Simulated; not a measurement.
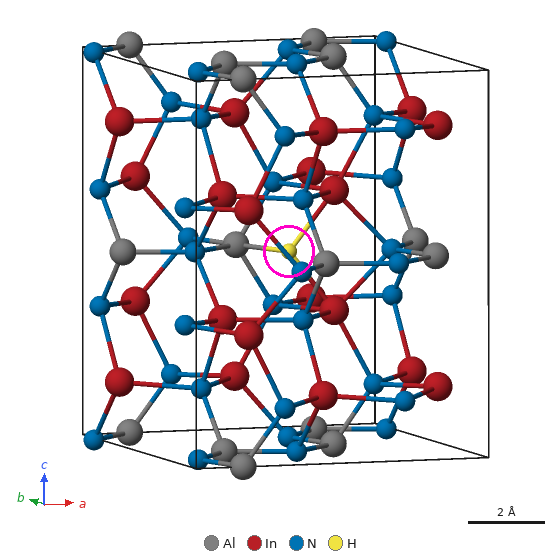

View slightly off an axis, drawn as a ball-and-stick model. The parallelepiped is the supercell. The host is AlIn2N3, in a cell of 48 sites, and the cell carries a charge of -1. A ring marks the defect's site.

**What kind of defect was put in?**

An interstitial hydrogen atom. It is bonded to two In and one Al in a trigonal pyramidal arrangement (about 2.0 Å to In, 2.0 Å to Al).

The atoms were relaxed in the host's cell with DFT PBE, scalar-relativistic, plane waves, PAW.

Timing: the PBE relaxation behind this took 58 s of wall time on 4 threads of Intel Xeon Platinum 8488C (Sapphire Rapids). Shared machine; development build.
